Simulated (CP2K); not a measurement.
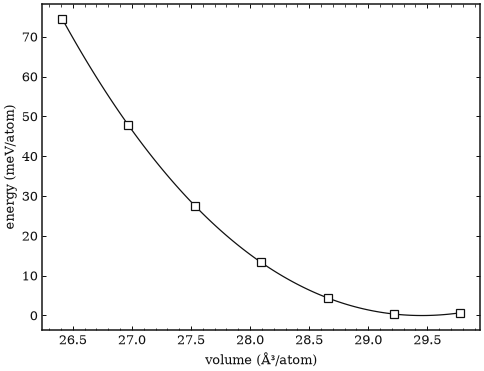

The figure shows the energy against volume for YTe, space group Fm-3m (No. 225).

The given structure:
```cif
data_structure
_symmetry_space_group_name_H-M 'P 1'
_symmetry_Int_Tables_number 1
_cell_length_a 4.2992
_cell_length_b 4.2992
_cell_length_c 4.2992
_cell_angle_alpha 60.000
_cell_angle_beta 60.000
_cell_angle_gamma 60.000
_cell_volume 56.19
loop_
_atom_site_label
_atom_site_type_symbol
_atom_site_fract_x
_atom_site_fract_y
_atom_site_fract_z
_atom_site_occupancy
Te1 Te 0.00000 0.00000 0.00000 1
Y1 Y 0.50000 0.50000 0.50000 1
```

Computed with CP2K 2026.2: DFT in Gaussian orbitals with a plane-wave density, no spin polarisation; energies at scaled volumes of the given cell, shape and fractions fixed, counted from the fit's minimum, third-order Birch-Murnaghan fit. Level: PBE.

```json
{"setting": "k mesh", "value": "8×8×8"}
{"setting": "occupations", "value": "Fermi–Dirac"}
{"setting": "smearing width", "value": "0.05 eV"}
{"setting": "potentials", "value": "GTH PBE with UZH TZVP basis"}
{"setting": "density cutoff", "value": "6123 eV"}
{"setting": "program settings", "value": "ngrids 4, basis sets Te TZVP-MOLOPT-PBE-GTH-q6, basis sets Y TZVP-MOLOPT-PBE-GTH-q11, cutoff ry 450 Ry, rel cutoff ry 60 Ry"}
```

From this curve and the settings, what does the calculation give for the pressure at the same points?

The pressure falls from 8.64 GPa at volume 26.41 Å³/atom to −0.67 GPa at 29.78 Å³/atom, and changes sign near 29.46 Å³/atom.

| volume (Å³/atom) | pressure (GPa) |
| --- | --- |
| 26.41 | 8.64 |
| 26.97 | 6.67 |
| 27.53 | 4.88 |
| 28.09 | 3.27 |
| 28.66 | 1.82 |
| 29.22 | 0.51 |
| 29.78 | −0.67 |

The PBE equation of state behind this (2 atoms in its input) took 7.1 min of wall time on one thread of Arm Neoverse V2. The host was shared with other jobs.
